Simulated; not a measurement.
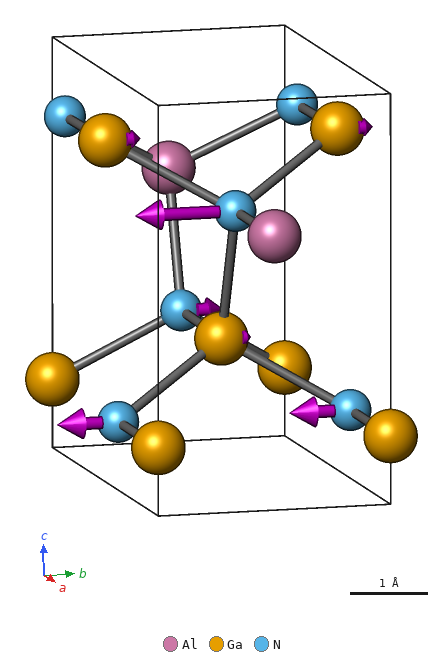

One vibrational mode of a crystal of AlGa$_{3}$N$_{4}$ at the zone centre. The purple arrows give the relative displacements of the atoms. The picture is a ball-and-stick view of the cell of the calculation, seen slightly off an axis.

Theory: DFT LDA, scalar-relativistic, plane waves, PAW. Settings: plane-wave cutoff 420 eV; k-point mesh 6 × 8 × 6; occupations fixed; no spin polarisation.

Frequencies are those without the non-analytic (LO–TO) term.

### Give the symmetry, activity and frequency of this mode.

This is the A″ mode at 570 cm⁻¹, optical level 11 of 20, counted from below (close levels taken together), infrared- and Raman-active by symmetry. The Al atoms hardly move; all motion is along b; it stretches the Ga–N bonds (1.93 Å); the kinetic energy is shared as N 87 %, Ga 13 %. Its infrared intensity is 15 (D/Å)²/amu.

Cost: the LDA phonon run behind this took 6.4 min of wall time on 4 threads of virtual AMD Turin (Zen 5), with a peak memory of 2.4 GiB. The host was shared, and the program was a development build.
